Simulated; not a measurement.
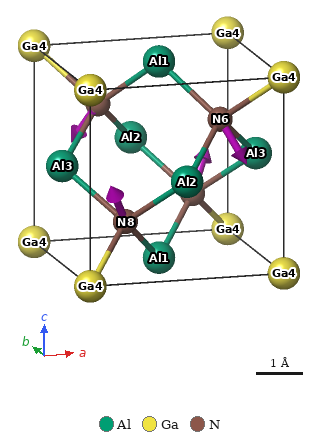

Normal modes of solid Al$_{3}$GaN$_{4}$ relaxed at 3 GPa, space group P-43m (No. 215), at the zone centre. The optical levels lie at 243 (×3), 327 (×3), 525 (×3), 620 (×3), 672 (×6), 696, 713 (×2) cm⁻¹. One mode is drawn. The purple arrows give the relative displacements of the atoms. A ball-and-stick model of the cell of the calculation, seen slightly off an axis.

All numbers below come from an electronic-structure code, DFT PBEsol, scalar-relativistic, plane waves, PAW. (plane-wave cutoff 420 eV; k-point mesh 6 × 6 × 6; occupations fixed; target pressure 3 GPa; no spin polarisation)

Frequencies are those without the non-analytic (LO–TO) term.

### To which level does it belong?

The level at 713 cm⁻¹. This is the E mode (doubly degenerate; one member of the set is drawn), the highest optical level, Raman-active by symmetry. The Al and Ga atoms stay at rest; atoms of one kind move against one another, with no net shift of their sublattice; it stretches short Al–N bonds (1.89 Å).

Timing: the PBEsol phonon run behind this took 85 s of wall time on 2 threads of Intel Xeon Platinum 8488C (Sapphire Rapids), with a peak memory of 1.4 GiB. The host was shared, so the time is rough. The program was a development build.
